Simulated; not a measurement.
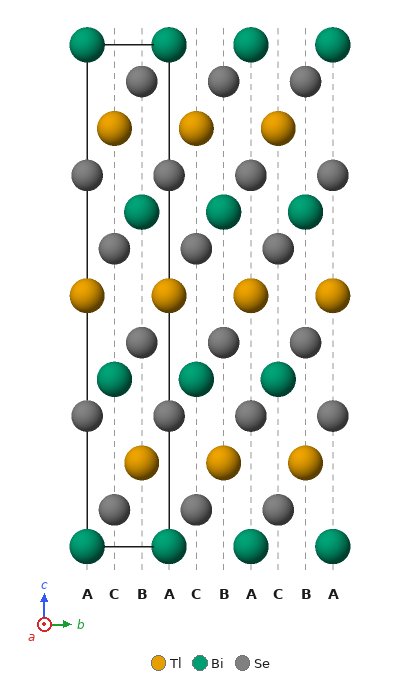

The picture looks along a close-packed row of the hexagonal mesh; c points upwards. The dashed lines mark the three columns A (0, 0), B (1/3, 2/3) and C (2/3, 1/3). The sequence starts with the first layer at or above the cell's origin.

System TlBiSe2; source of the atomic positions: coordinates from a relaxation with DFT, r2SCAN+rVV10, plane waves, PAW.

Give the sequence of layers in one repeat, with element and column.

Bi(A) – Se(C) – Tl(B) – Se(A) – Bi(C) – Se(B) – Tl(A) – Se(C) – Bi(B) – Se(A) – Tl(C) – Se(B) (twelve layers in 22.56 Å).

How are the Se layers alone stacked?

Se layers alone: CABCAB, the cubic close-packed type.

Which positions between or in the Se layers do the other atoms fill?

Tl: three octahedral sites; Bi: three octahedral sites (per hexagonal cell).

Heights of the layers:

| layer | atoms (column) | height (Å) | to next (Å) |
| --- | --- | --- | --- |
| 1 | Bi(A) | 0.00 | 1.65 |
| 2 | Se(C) | 1.65 | 2.11 |
| 3 | Tl(B) | 3.76 | 2.11 |
| 4 | Se(A) | 5.87 | 1.65 |
| 5 | Bi(C) | 7.52 | 1.65 |
| 6 | Se(B) | 9.17 | 2.11 |
| 7 | Tl(A) | 11.28 | 2.11 |
| 8 | Se(C) | 13.39 | 1.65 |
| 9 | Bi(B) | 15.04 | 1.65 |
| 10 | Se(A) | 16.69 | 2.11 |
| 11 | Tl(C) | 18.80 | 2.11 |
| 12 | Se(B) | 20.91 | 1.65 |

Cost: the r2SCAN+rVV10 relaxation behind this (4 atoms in its input) took 73 s of wall time on 2 threads of Arm Neoverse V1, with a peak memory of 0.92 GiB. Launch command: `dft run input.yaml --threads 2 --pin off --max-ram 2211MiB --backend cpu --events-out ev --progress --plain --runs-dir out`. The host was shared, so the time is rough. The program was a development build.
